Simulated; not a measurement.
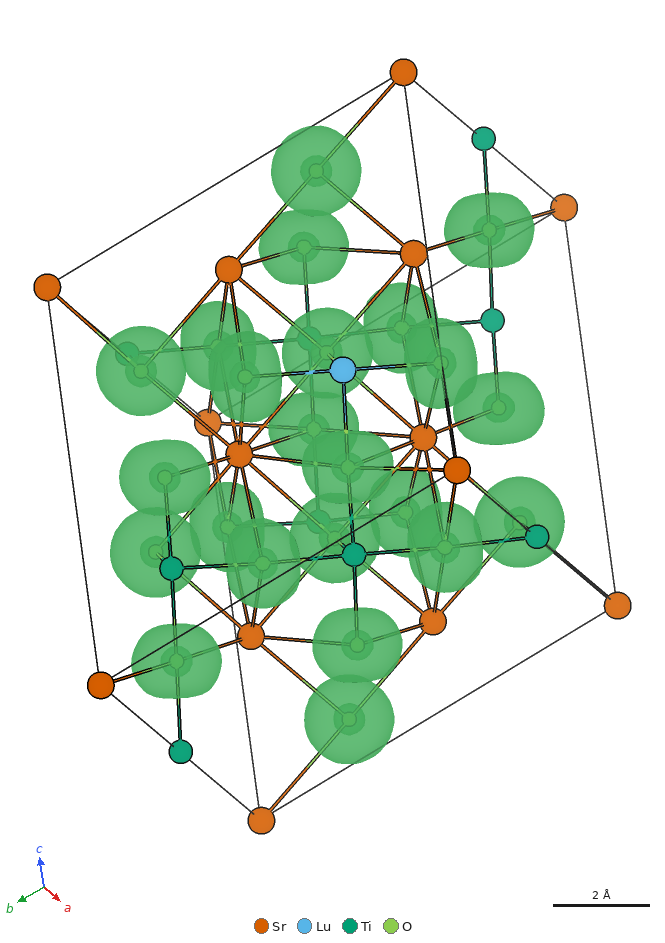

Figure. Sr$_{7}$LuTi$_{6}$O$_{21}$ (cell with a defect). Isosurface of the electron localisation function at 0.65 (green), seen at an oblique angle. Only the valence region is drawn (cores and ρ < 0.01 e/Å³ removed). Sticks mark near contacts.

The program warned that a starting moment wasn't kept; spin-polarised, but the moments vanished.

Method: DFT PBEsol, scalar-relativistic, plane waves, PAW.

Q: What do the ELF domains correspond to?

A: At this value the surface marks out 21 regions wrapped around O (the valence shell of each), counted in one cell of 35 atoms. Regions shared between cells count once.

Values along some short contacts:
Ti–O (1.85 Å): the ELF peaks at about 0.85 in the valence shell of O, 0.6 Å from its nucleus, and is about 0.25 at the midpoint; no shared electron pair shows on this line. Lu–O (2.08 Å): the ELF peaks at about 0.80 in the valence shell of O, 0.6 Å from its nucleus, and drops to about 0.15 between the two atoms; no shared electron pair shows on this line.

A run of the PBEsol relaxation behind this (35 atoms in its input) took 2.3 min of wall time on 8 threads of Arm Neoverse V2, with a peak memory of 2.8 GiB. The command was `dft run input.yaml --threads 8 --pin off --max-ram 16384MiB --backend cpu --events-out ev --progress --plain --runs-dir out`. The host was shared, and the program was a development build.
